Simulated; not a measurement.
**Geometry relaxation of In16H3C2N17 (part 1 of 6)**

In16H3C2N17 (slab, 38 atoms in the cell), computed with DFT PBE+D3(BJ), scalar-relativistic, plane waves, PAW, no spin polarisation.

The structure derives from an entry of the Crystallography Open Database. The input holds or restrains some coordinates. Forces given for the steps count only the free coordinates. It belongs to a series of runs on one base structure; here: 1 MeCN a cell, tilted, over a hollow N-In site.

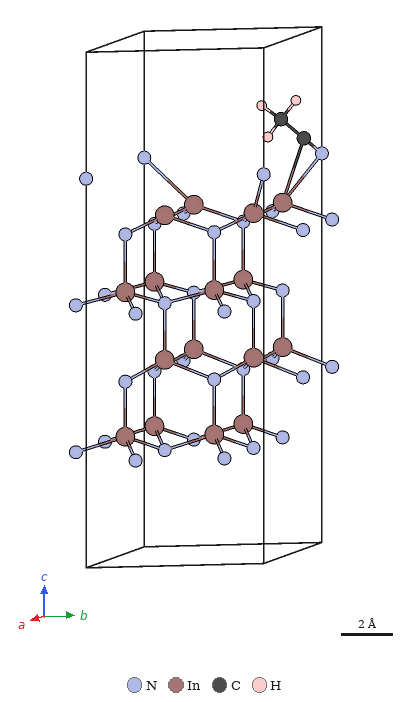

*The starting structure (ball-and-stick view of the cell of the calculation, with the vacuum cut short, seen slightly off an axis; bonded neighbours outside the cell are drawn too). An atom can appear more than once, as a periodic image.*

## Input
```yaml
crystal:
  lattice:
    - [7.1108222918, 0.0, 0.0]
    - [-3.5554111459, 6.1581527465, 0.0]
    - [0.0, 0.0, 29.6462365456]
  atoms:
    - { symbol: "N", position: [0.1666666667, 0.3333333333, 0.2698487542] }
    - { symbol: "N", position: [0.1666666667, 0.8333333333, 0.2698487542] }
    - { symbol: "N", position: [0.6666666667, 0.3333333333, 0.2698487542] }
    - { symbol: "N", position: [0.6666666667, 0.8333333333, 0.2698487542] }
    - { symbol: In, position: [0.3333333333, 0.1666666667, 0.2933570091] }
    - { symbol: In, position: [0.3333333333, 0.6666666667, 0.2933570091] }
    - { symbol: In, position: [0.8333333333, 0.1666666667, 0.2933570091] }
    - { symbol: In, position: [0.8333333333, 0.6666666667, 0.2933570091] }
    - { symbol: "N", position: [0.3333333333, 0.1666666667, 0.3667728641] }
    - { symbol: "N", position: [0.3333333333, 0.6666666667, 0.3667728641] }
    - { symbol: "N", position: [0.8333333333, 0.1666666667, 0.3667728641] }
    - { symbol: "N", position: [0.8333333333, 0.6666666667, 0.3667728641] }
    - { symbol: In, position: [0.1666666667, 0.3333333333, 0.3902811189] }
    - { symbol: In, position: [0.1666666667, 0.8333333333, 0.3902811189] }
    - { symbol: In, position: [0.6666666667, 0.3333333333, 0.3902811189] }
    - { symbol: In, position: [0.6666666667, 0.8333333333, 0.3902811189] }
    - { symbol: "N", position: [0.1666666667, 0.3333333333, 0.465898421] }
    - { symbol: "N", position: [0.1666666667, 0.8333333333, 0.465898421] }
    - { symbol: "N", position: [0.6666666667, 0.3333333333, 0.465898421] }
    - { symbol: "N", position: [0.6666666667, 0.8333333333, 0.465898421] }
    - { symbol: In, position: [0.3333333333, 0.1666666667, 0.4860391092] }
    - { symbol: In, position: [0.3333333333, 0.6666666667, 0.4860391092] }
    - { symbol: In, position: [0.8333333333, 0.1666666667, 0.4860391092] }
    - { symbol: In, position: [0.8333333333, 0.6666666667, 0.4860391092] }
    - { symbol: "N", position: [0.3333333333, 0.1666666667, 0.5633406006] }
    - { symbol: "N", position: [0.3333333333, 0.6666666667, 0.5633406006] }
    - { symbol: "N", position: [0.8333333333, 0.1666666667, 0.5633406006] }
    - { symbol: "N", position: [0.8333333333, 0.6666666667, 0.5633406006] }
    - { symbol: In, position: [0.1666666667, 0.3333333333, 0.5831731656] }
    - { symbol: In, position: [0.1666666667, 0.8333333333, 0.5831731656] }
    - { symbol: In, position: [0.6666666667, 0.3333333333, 0.5831731656] }
    - { symbol: In, position: [0.6666666667, 0.8333333333, 0.5831731656] }
    - { symbol: C, position: [0.1716168857, -0.1742447305, 0.6946982826] }
    - { symbol: C, position: [0.0757910962, -0.0769443608, 0.665952644] }
    - { symbol: "N", position: [0.0, 0.0, 0.6432145134] }
    - { symbol: H, position: [0.2784192625, -0.2125778816, 0.6741054495] }
    - { symbol: H, position: [0.2685871367, -0.0583304079, 0.721774232] }
    - { symbol: H, position: [0.040537489, -0.3256556102, 0.7100290649] }
basis:
  ecutwfc: 420
kpoints:
  mp_grid: { grid: [3, 3, 1] }
hamiltonian:
  xc: pbe
  dispersion: d3bj
scf:
  occupations: { method: gaussian, width: 0.1 }
output:
  forces: true
  eigenvalues: true
  write_density: true
  write_potential: true
  elf: true
  volumetric_format: npy
relax:
  adjacent_minimum: "off"
  f_tol: 0.04
  max_steps: 100
  constraints: [{ sites: [0, 1, 2, 3, 4, 5, 6, 7, 8, 9, 10, 11, 12, 13, 14, 15] }]
efield:
  axis: 3
  dipole_correction: true
  ramp_width: 0.04
```

Run on 4 threads of Arm Neoverse V1, 24 GiB of memory available, shared host.

Command:
```bash
dft run input.yaml --threads 4 --pin off --max-ram 10240MiB --backend cpu --events-out ev --progress --plain --runs-dir out
```

## Output
```
Engine: dft, aarch64-unknown-linux-gnu
Pseudopotentials: kind: paw
Pseudopotential: N, paw, valence charge 5, recommended cutoff 420 eV (normal), N.paw
Pseudopotential: In, paw, valence charge 13, recommended cutoff 420 eV (normal), In.paw
Pseudopotential: C, paw, valence charge 4, recommended cutoff 420 eV (normal), C.paw
Pseudopotential: H, paw, valence charge 1, recommended cutoff 420 eV (normal), H.paw
Functional definition: PBE
  parameter kappa = 0.804
  parameter beta = 0.06672455060314922
  exchange = pbe_x(kappa = kappa, mu = beta*pi^2/3)
  correlation = pbe_c(beta = beta)
Crystal: 38 atoms, lattice volume = 1298.195 Å³
Basis set: ecut = 420 eV, 25365 PW (Γ), exchange–correlation on 96×96×400 points (8 copies of the dense FFT grid, shifted against one another)
Bands: 190, of which v1, the nominal top of the filled ones, is band 152 counted from 1 (151 counted from 0)
Symmetry: 1 space group operations
Space group: P1 (ITA 1), of the structure as read, at distance tolerance 1.1e-4 Å
k-points: 5 of 9 (time reversal used)
Non-local potential: N, projectors of the file, l = 0: 2, l = 1: 2, l = 2: 1
Non-local potential: In, projectors of the file, l = 0: 2, l = 1: 2, l = 2: 2, l = 3: 2
Non-local potential: C, projectors of the file, l = 0: 2, l = 1: 2, l = 2: 1
Non-local potential: H, projectors of the file, l = 0: 2, l = 1: 1
PAW form: soft (Blöchl's): semilocal exchange-correlation on the pseudo side does not see the compensation charge
PAW one-centre angular grid: N, 110 points (default); XC on 64 Gauss nodes
PAW one-centre angular grid: In, 590 points (default); XC on 64 Gauss nodes
PAW one-centre angular grid: C, 110 points (default); XC on 64 Gauss nodes
PAW one-centre angular grid: H, 110 points (default); XC on 64 Gauss nodes
Initial density: superposition of atomic densities (neutral atoms: chi_scale 0, normalization atom), corrected by the library's trained network
Initial wavefunctions: pseudopotential atomic-orbital guess
Functional: x = pbe(κ = 0.804, μ = 0.2195149727645171), c = pbe(β = 0.06672455060314922)
SCF iter   1: F=—  HF=-96635.628139 eV  |F-HF|=—  |Δ(HF+E_count)|=         —  Δρ=8.45e-3  dr2=7.87e0  ethr=1.77e-3  p=0.777 e·Å  D=1.08e-1 V/Å  ΔV_dip=-3.21 eV  dr2_dipole=5.65e0  V_vac-E_F(+/−)=3.55/6.76 eV  ⟨swp⟩=7.0  Hψ=4102  notcnv=0  defer=75
efield: sawtooth ramp at fractional position 0.9758 (placed from the atoms, in the widest stretch of the axis that holds none; the zero of the levels goes with the place), width 0.0400; the density the first Hamiltonian is built on has a dipole p = 0.777 e·Å; the dipole correction subtracts the counter field D = 1.08e-1 V/Å, which shifts the + side's vacuum level by -3.21 eV against the − side's; the planar-averaged density in the ramp window peaks in size at 2.1e-5 e/Å³
preconditioner: auto → LDOS  [metal: Δε(μ)=0.071 eV  Ē_g=14.010 eV  σ=0.100 eV  W_gap=0.37  n_scr=230 (ndim 8)  ℏωp=18.0 eV  f_vac=0.542  D(μ)=16.05/eV (n_scr^D=80)  β→1.0]
SCF iter   2: F=—  HF=-96636.247989 eV  |F-HF|=—  |Δ(HF+E_count)|=   6.20e-1  Δρ=3.07e-2  dr2=1.41e2  ethr=1.77e-3  p=1.370 e·Å  D=1.91e-1 V/Å  ΔV_dip=-5.66 eV  dr2_dipole=8.77e1  V_vac-E_F(+/−)=1.46/7.12 eV  ⟨swp⟩=3.0  Hψ=1907  notcnv=0  defer=151  recentre
SCF iter   3: F=—  HF=-96635.452144 eV  |F-HF|=—  |Δ(HF+E_count)|=   7.96e-1  Δρ=6.12e-3  dr2=6.30e0  ethr=1.77e-3  p=0.915 e·Å  D=1.28e-1 V/Å  ΔV_dip=-3.78 eV  dr2_dipole=4.48e0  V_vac-E_F(+/−)=3.09/6.87 eV  ⟨swp⟩=3.0  Hψ=1416  notcnv=0  defer=107
SCF iter   4: F=—  HF=-96635.281696 eV  |F-HF|=—  |Δ(HF+E_count)|=   1.70e-1  Δρ=4.05e-3  dr2=1.98e0  ethr=1.77e-3  p=1.152 e·Å  D=1.61e-1 V/Å  ΔV_dip=-4.76 eV  dr2_dipole=1.23e0  V_vac-E_F(+/−)=2.21/6.97 eV  ⟨swp⟩=2.0  Hψ=1105  notcnv=0  defer=128
SCF iter   5: F=—  HF=-96635.202868 eV  |F-HF|=—  |Δ(HF+E_count)|=   7.88e-2  Δρ=1.59e-3  dr2=1.59e-1  ethr=6.53e-4  p=1.215 e·Å  D=1.69e-1 V/Å  ΔV_dip=-5.02 eV  dr2_dipole=6.12e-2  V_vac-E_F(+/−)=1.99/7.01 eV  ⟨swp⟩=2.0  Hψ=1102  notcnv=0  defer=136
SCF iter   6: F=—  HF=-96635.183682 eV  |F-HF|=—  |Δ(HF+E_count)|=   1.92e-2  Δρ=1.93e-3  dr2=6.85e-1  ethr=5.24e-5  p=1.263 e·Å  D=1.76e-1 V/Å  ΔV_dip=-5.22 eV  dr2_dipole=3.77e-1  V_vac-E_F(+/−)=1.80/7.02 eV  ⟨swp⟩=2.2  Hψ=1120  notcnv=0  defer=137
SCF iter   7: F=—  HF=-96635.182624 eV  |F-HF|=—  |Δ(HF+E_count)|=   1.06e-3  Δρ=1.92e-3  dr2=4.88e-1  ethr=5.24e-5  p=1.263 e·Å  D=1.76e-1 V/Å  ΔV_dip=-5.22 eV  dr2_dipole=2.85e-1  V_vac-E_F(+/−)=1.80/7.02 eV  ⟨swp⟩=2.0  Hψ=1607  notcnv=0  defer=137
SCF iter   8: F=—  HF=-96635.176992 eV  |F-HF|=—  |Δ(HF+E_count)|=   5.63e-3  Δρ=6.20e-4  dr2=3.73e-3  ethr=5.24e-5  p=1.253 e·Å  D=1.75e-1 V/Å  ΔV_dip=-5.18 eV  dr2_dipole=7.18e-5  V_vac-E_F(+/−)=1.84/7.02 eV  ⟨swp⟩=2.0  Hψ=1162  notcnv=0  defer=136
SCF iter   9: F=—  HF=-96635.178091 eV  |F-HF|=—  |Δ(HF+E_count)|=   1.10e-3  Δρ=4.65e-4  dr2=6.24e-3  ethr=1.23e-6  p=1.246 e·Å  D=1.74e-1 V/Å  ΔV_dip=-5.15 eV  dr2_dipole=2.97e-3  V_vac-E_F(+/−)=1.86/7.01 eV  ⟨swp⟩=2.8  Hψ=1810  notcnv=0  defer=136
SCF iter  10: F=—  HF=-96635.177833 eV  |F-HF|=—  |Δ(HF+E_count)|=   2.58e-4  Δρ=2.42e-4  dr2=5.07e-3  ethr=1.23e-6  p=1.254 e·Å  D=1.75e-1 V/Å  ΔV_dip=-5.18 eV  dr2_dipole=3.26e-3  V_vac-E_F(+/−)=1.83/7.01 eV  ⟨swp⟩=2.0  Hψ=1574  notcnv=0  defer=136
SCF iter  11: F=—  HF=-96635.177769 eV  |F-HF|=—  |Δ(HF+E_count)|=   6.46e-5  Δρ=8.60e-5  dr2=2.25e-4  ethr=1.23e-6  p=1.251 e·Å  D=1.74e-1 V/Å  ΔV_dip=-5.17 eV  dr2_dipole=9.97e-5  V_vac-E_F(+/−)=1.84/7.01 eV  ⟨swp⟩=1.2  Hψ=838  notcnv=0  defer=136
SCF iter  12: F=—  HF=-96635.177781 eV  |F-HF|=—  |Δ(HF+E_count)|=   1.27e-5  Δρ=4.62e-5  dr2=1.69e-4  ethr=7.41e-8  p=1.250 e·Å  D=1.74e-1 V/Å  ΔV_dip=-5.16 eV  dr2_dipole=8.82e-5  V_vac-E_F(+/−)=1.85/7.01 eV  ⟨swp⟩=2.0  Hψ=1178  notcnv=0  defer=136
SCF iter  13: F=—  HF=-96635.177781 eV  |F-HF|=—  |Δ(HF+E_count)|=   6.87e-7  Δρ=2.53e-5  dr2=4.56e-5  ethr=5.57e-8  p=1.250 e·Å  D=1.74e-1 V/Å  ΔV_dip=-5.16 eV  dr2_dipole=2.10e-5  V_vac-E_F(+/−)=1.85/7.01 eV  ⟨swp⟩=1.0  Hψ=811  notcnv=0  defer=136
SCF iter  14: F=-96635.177783 eV  HF=-96635.177783 eV  |F-HF|=3.01e-7  |Δ(HF+E_count)|=   2.32e-6  Δρ=1.09e-5  dr2=2.87e-6  ethr=1.32e-8  p=1.250 e·Å  D=1.74e-1 V/Å  ΔV_dip=-5.16 eV  dr2_dipole=3.91e-9  V_vac-E_F(+/−)=1.85/7.01 eV  ⟨swp⟩=29.6  Hψ=11337  notcnv=0
SCF 1 converged in 14 iterations: F = -96635.177783 eV  dr2 = 2.87e-6
  greatest PAW one-centre occupation: 0.984 electrons in one spin orbital (limit 2), on the In atom at site 14 (counted from 0), in its partial waves of l = 2
relax step   1: F+E_penalty+E_count = -96635.17778313 eV  Δ(F+E_penalty+E_count) = +0.000e0 eV  max|allowed force component| = 1.801e0 eV/Å  Δτ_max = 0.0000 Å  (14 SCF iters, dr2 threshold 4.00e-5 eV, accepted)
Initial density: handed on by an earlier stage of this run
Initial wavefunctions: those handed on with the density
iter 1 solved again at ethr=2.79e-4 eV; its pass at ethr=3.10e-3 eV (dr2=8.50e-1 eV) is discarded
SCF iter   1: F=—  HF=-96635.772281 eV  |F-HF|=—  |Δ(HF+E_count)|=         —  Δρ=9.36e-3  dr2=8.68e-1  ethr=2.79e-4  p=1.250 e·Å  D=1.74e-1 V/Å  ΔV_dip=-5.16 eV  dr2_dipole=1.04e-1  V_vac-E_F(+/−)=1.85/7.02 eV  ⟨swp⟩=2.0  Hψ=3506  notcnv=0  defer=108
efield: sawtooth ramp at fractional position 0.9758 (handed on by an earlier solve), width 0.0400; the density the first Hamiltonian is built on has a dipole p = 1.250 e·Å; the dipole correction subtracts the counter field D = 1.74e-1 V/Å, which shifts the + side's vacuum level by -5.16 eV against the − side's; the planar-averaged density in the ramp window peaks in size at 3.5e-7 e/Å³
preconditioner: auto → LDOS  [metal: Δε(μ)=0.060 eV  Ē_g=13.697 eV  σ=0.100 eV  W_gap=0.32  n_scr=230 (ndim 8)  ℏωp=18.0 eV  f_vac=0.538  D(μ)=34.83/eV (n_scr^D=254)  β→1.0]
SCF iter   2: F=—  HF=-96635.657052 eV  |F-HF|=—  |Δ(HF+E_count)|=   1.15e-1  Δρ=5.04e-3  dr2=6.33e-1  ethr=2.79e-4  p=1.239 e·Å  D=1.73e-1 V/Å  ΔV_dip=-5.12 eV  dr2_dipole=1.46e-1  V_vac-E_F(+/−)=1.90/7.02 eV  ⟨swp⟩=3.0  Hψ=1896  notcnv=0  defer=108
SCF iter   3: F=—  HF=-96635.550719 eV  |F-HF|=—  |Δ(HF+E_count)|=   1.06e-1  Δρ=9.43e-4  dr2=6.23e-2  ethr=2.08e-4  p=1.252 e·Å  D=1.75e-1 V/Å  ΔV_dip=-5.17 eV  dr2_dipole=3.15e-2  V_vac-E_F(+/−)=1.84/7.01 eV  ⟨swp⟩=2.0  Hψ=1608  notcnv=0  defer=108
SCF iter   4: F=—  HF=-96635.553065 eV  |F-HF|=—  |Δ(HF+E_count)|=   2.35e-3  Δρ=6.49e-4  dr2=1.18e-2  ethr=2.05e-5  p=1.254 e·Å  D=1.75e-1 V/Å  ΔV_dip=-5.18 eV  dr2_dipole=7.67e-4  V_vac-E_F(+/−)=1.83/7.01 eV  ⟨swp⟩=2.0  Hψ=1830  notcnv=0  defer=137
SCF iter   5: F=—  HF=-96635.551276 eV  |F-HF|=—  |Δ(HF+E_count)|=   1.79e-3  Δρ=2.80e-4  dr2=2.66e-3  ethr=3.89e-6  p=1.254 e·Å  D=1.75e-1 V/Å  ΔV_dip=-5.18 eV  dr2_dipole=2.78e-4  V_vac-E_F(+/−)=1.83/7.01 eV  ⟨swp⟩=2.0  Hψ=1561  notcnv=0  defer=137
SCF iter   6: F=—  HF=-96635.551242 eV  |F-HF|=—  |Δ(HF+E_count)|=   3.45e-5  Δρ=1.42e-4  dr2=7.57e-4  ethr=8.75e-7  p=1.252 e·Å  D=1.75e-1 V/Å  ΔV_dip=-5.17 eV  dr2_dipole=8.79e-10  V_vac-E_F(+/−)=1.84/7.01 eV  ⟨swp⟩=2.0  Hψ=1569  notcnv=0  defer=137
SCF iter   7: F=—  HF=-96635.551222 eV  |F-HF|=—  |Δ(HF+E_count)|=   1.93e-5  Δρ=7.09e-5  dr2=1.90e-4  ethr=2.49e-7  p=1.251 e·Å  D=1.74e-1 V/Å  ΔV_dip=-5.17 eV  dr2_dipole=1.19e-9  V_vac-E_F(+/−)=1.84/7.01 eV  ⟨swp⟩=2.2  Hψ=1514  notcnv=0  defer=137
SCF iter   8: F=-96635.551253 eV  HF=-96635.551241 eV  |F-HF|=1.19e-5  |Δ(HF+E_count)|=   1.85e-5  Δρ=2.47e-5  dr2=1.30e-5  ethr=3.29e-8  p=1.251 e·Å  D=1.74e-1 V/Å  ΔV_dip=-5.17 eV  dr2_dipole=3.80e-9  V_vac-E_F(+/−)=1.84/7.01 eV  ⟨swp⟩=23.6  Hψ=11425  notcnv=0
SCF 2 converged in 8 iterations: F = -96635.551253 eV  dr2 = 1.30e-5
[... from here on the iterations of each SCF are left out, up to the last one ...]
relax step   2: F+E_penalty+E_count = -96635.55125287 eV  Δ(F+E_penalty+E_count) = -3.735e-1 eV  max|allowed force component| = 5.675e-1 eV/Å  Δτ_max = 0.1917 Å  (8 SCF iters, dr2 threshold 1.00e-4 eV, accepted)
[... from here on the SCF iterations and repeated set-up lines of each step are left out, up to the last step ...]
SCF 3 converged in 8 iterations: F = -96635.780392 eV  dr2 = 1.08e-5
relax step   3: F+E_penalty+E_count = -96635.78039191 eV  Δ(F+E_penalty+E_count) = -2.291e-1 eV  max|allowed force component| = 9.907e-1 eV/Å  Δτ_max = 0.2000 Å  (8 SCF iters, dr2 threshold 2.01e-5 eV, accepted)
SCF 4 converged in 9 iterations: F = -96635.974738 eV  dr2 = 2.92e-5
relax step   4: F+E_penalty+E_count = -96635.97473813 eV  Δ(F+E_penalty+E_count) = -1.943e-1 eV  max|allowed force component| = 9.718e-1 eV/Å  Δτ_max = 0.1951 Å  (9 SCF iters, dr2 threshold 9.75e-5 eV, accepted)
SCF 5 converged in 9 iterations: F = -96636.121978 eV  dr2 = 2.50e-5
relax step   5: F+E_penalty+E_count = -96636.12197774 eV  Δ(F+E_penalty+E_count) = -1.472e-1 eV  max|allowed force component| = 5.515e-1 eV/Å  Δτ_max = 0.1929 Å  (9 SCF iters, dr2 threshold 1.00e-4 eV, accepted)
SCF 6 converged in 7 iterations: F = -96636.162576 eV  dr2 = 6.28e-5
relax step   6: F+E_penalty+E_count = -96636.16257556 eV  Δ(F+E_penalty+E_count) = -4.060e-2 eV  max|allowed force component| = 1.628e-1 eV/Å  Δτ_max = 0.1310 Å  (7 SCF iters, dr2 threshold 9.80e-5 eV, accepted)
SCF 7 converged in 15 iterations: F = -96636.094548 eV  dr2 = 1.69e-6
relax step   7: F+E_penalty+E_count = -96636.09454791 eV  Δ(F+E_penalty+E_count) = +6.803e-2 eV  max|allowed force component| = 5.106e-1 eV/Å  Δτ_max = 0.2000 Å  (15 SCF iters, dr2 threshold 2.31e-6 eV, rejected (line search))
SCF 8 converged in 16 iterations: F = -96636.181192 eV  dr2 = 4.13e-8
relax step   8: F+E_penalty+E_count = -96636.18119221 eV  Δ(F+E_penalty+E_count) = -1.862e-2 eV  max|allowed force component| = 8.222e-2 eV/Å  Δτ_max = 0.0986 Å  (16 SCF iters, accepted)
SCF 9 converged in 9 iterations: F = -96636.187412 eV  dr2 = 9.14e-8
relax step   9: F+E_penalty+E_count = -96636.18741150 eV  Δ(F+E_penalty+E_count) = -6.219e-3 eV  max|allowed force component| = 6.954e-2 eV/Å  Δτ_max = 0.0979 Å  (9 SCF iters, accepted)
SCF 10 converged in 10 iterations: F = -96636.198148 eV  dr2 = 6.59e-8
relax step  10: F+E_penalty+E_count = -96636.19814793 eV  Δ(F+E_penalty+E_count) = -1.074e-2 eV  max|allowed force component| = 1.882e-1 eV/Å  Δτ_max = 0.1473 Å  (10 SCF iters, accepted)
SCF 11 converged in 7 iterations: F = -96636.201443 eV  dr2 = 6.14e-6
relax step  11: F+E_penalty+E_count = -96636.20144346 eV  Δ(F+E_penalty+E_count) = -3.296e-3 eV  max|allowed force component| = 7.210e-1 eV/Å  Δτ_max = 0.1972 Å  (7 SCF iters, dr2 threshold 2.53e-5 eV, accepted)
SCF 12 converged in 7 iterations: F = -96636.226868 eV  dr2 = 2.96e-5
relax step  12: F+E_penalty+E_count = -96636.22686770 eV  Δ(F+E_penalty+E_count) = -2.542e-2 eV  max|allowed force component| = 4.732e-1 eV/Å  Δτ_max = 0.2000 Å  (7 SCF iters, dr2 threshold 1.00e-4 eV, accepted)
SCF 13 converged in 7 iterations: F = -96636.250083 eV  dr2 = 8.66e-6
relax step  13: F+E_penalty+E_count = -96636.25008291 eV  Δ(F+E_penalty+E_count) = -2.322e-2 eV  max|allowed force component| = 3.150e-1 eV/Å  Δτ_max = 0.1950 Å  (7 SCF iters, dr2 threshold 9.64e-5 eV, accepted)
SCF 14 converged in 8 iterations: F = -96636.266980 eV  dr2 = 1.31e-5
relax step  14: F+E_penalty+E_count = -96636.26698032 eV  Δ(F+E_penalty+E_count) = -1.690e-2 eV  max|allowed force component| = 3.536e-1 eV/Å  Δτ_max = 0.1951 Å  (8 SCF iters, dr2 threshold 4.27e-5 eV, accepted)
SCF 15 converged in 7 iterations: F = -96636.280606 eV  dr2 = 2.12e-5
relax step  15: F+E_penalty+E_count = -96636.28060636 eV  Δ(F+E_penalty+E_count) = -1.363e-2 eV  max|allowed force component| = 3.748e-1 eV/Å  Δτ_max = 0.1997 Å  (7 SCF iters, dr2 threshold 5.54e-5 eV, accepted)
SCF 16 converged in 7 iterations: F = -96636.291903 eV  dr2 = 7.08e-6
```

The PBE+D3(BJ) relaxation behind this (38 atoms in its input) took 34 min of wall time on 4 threads of Arm Neoverse V1. The machine was shared, and the program was a development build.
